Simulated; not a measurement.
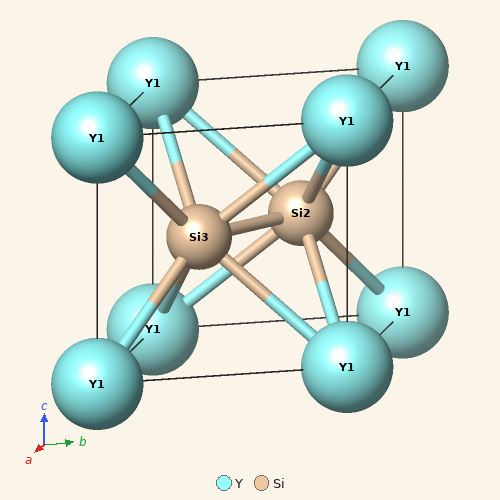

The system is YSi2 (P6/mmm, No. 191; 3 atoms in the cell); the picture shows the reference structure. The energy is mapped over volume and the cell's shape. First axis: volume per atom. Second axis: c/a of the conventional cell. Nothing is relaxed (symmetry fixes all fractional coordinates). Grid: 9 × 9 points. Points are written as (first, second). All energies are given in meV/atom relative to the lowest grid point. The calculation used an electronic-structure code, DFT PBEsol, scalar-relativistic, plane waves, PAW. Settings: cutoff 420 eV, k-mesh 12×12×12, methfessel-paxton smearing 0.35 eV, no spin polarisation.

Its coordinates:

```yaml
crystal:
  lattice:
    - [4.06250, 0.00000, 0.00000]
    - [-2.03125, 3.51822, 0.00000]
    - [0.00000, 0.00000, 3.90238]
  atoms:
    - { symbol: Y, position: [0.00000, 0.00000, 0.00000] }
    - { symbol: Si, position: [0.33333, 0.66667, 0.50000] }
    - { symbol: Si, position: [0.66667, 0.33333, 0.50000] }
```

The input of one point:

```yaml
crystal:
  lattice:
    - [4.0624960435, 0.0, 0.0]
    - [-2.0312480217, 3.5182247765, 0.0]
    - [0.0, 0.0, 3.9023792059]
  atoms:
    - { symbol: "Y", position: [0.0, 0.0, 0.0] }
    - { symbol: Si, position: [0.3333333333, 0.6666666667, 0.5] }
    - { symbol: Si, position: [0.6666666667, 0.3333333333, 0.5] }
basis:
  ecutwfc: 420
kpoints:
  mp_grid: { grid: [12, 12, 12] }
hamiltonian:
  xc: pbesol
scf:
  occupations: { method: methfessel_paxton, width: 0.35 }
output:
  forces: true
  stress: true
  eigenvalues: true
```

Range: volume per atom from 15.62 to 21.57 Å³; c/a of the conventional cell from 0.852 to 1.084.

Question: Predict the map.

Answer: The lowest grid point is at (18.59 Å³, 0.961). No other kind of well shows on this grid. The highest grid point, (15.62 Å³, 1.084), lies 323 meV/atom above the lowest. Round the minimum the two coordinates are weakly coupled (coupling −0.14 in units of the two stiffnesses).

```
c/a of the conventional cell ↓, volume per atom →  15.62  16.36  17.11  17.85  18.59  19.34  20.08  20.82  21.57
                                            1.084    323    207    130     84     63     62     78    105    143
                                            1.052    272    163     92     52     35     38     55     84    124
                                            1.020    234    132     66     29     16     20     40     71    111
                                            0.990    207    110     49     15      4     11     31     63    105
                                            0.961    190     98     40      9      0      8     30     63    105
                                            0.932    182     94     39     11      3     12     35     69    112
                                            0.904    182     98     45     19     13     23     47     81    124
                                            0.877    190    108     58     33     29     40     64     99    143
                                            0.852    204    126     78     55     51     63     88    124    168
```

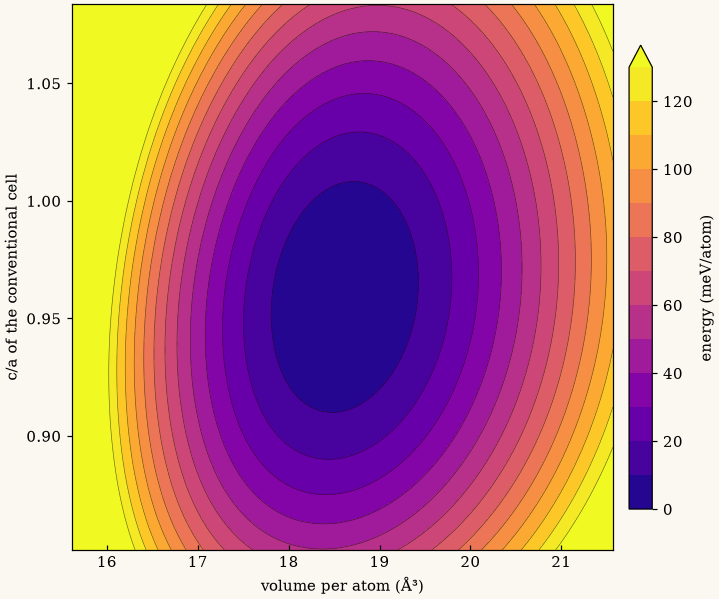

Drawn: filled contours, one colour for all values above the top of the scale. Between grid points the surface is interpolated.

Time for the 81 points that were run: 6.3 min on 1 thread of Arm Neoverse V2, on a shared host.
